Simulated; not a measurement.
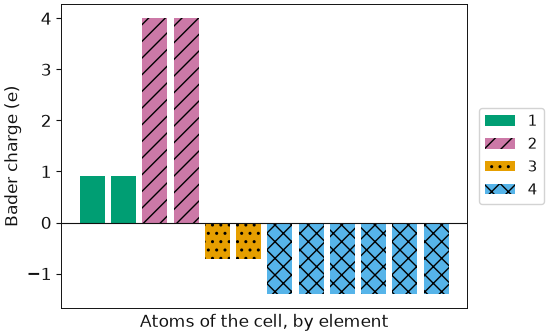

Bader charges of the atoms (positive: electrons lost).

Calculation on LiSO₃F, space group C2/m, 12 atoms in the cell, a database entry, rescaled.

DFT with PBE, PAW plane waves, no spin polarisation, 5×5×5 k mesh.

> Which number is which element?

1 is Li; 2 is S; 3 is F; 4 is O. The Bader charges are S +4.01 e, Li +0.91 e, F −0.72 e and O −1.40 e.

The atoms aren't at rest in this cell (largest force 1.7 eV/Å), so the relaxed material can differ. The cell is at 6 GPa in this functional.

Time and hardware: the run behind this (12 atoms in its input) needed 3.3 min (wall time) on one thread (processor not recorded). The program was a development build.
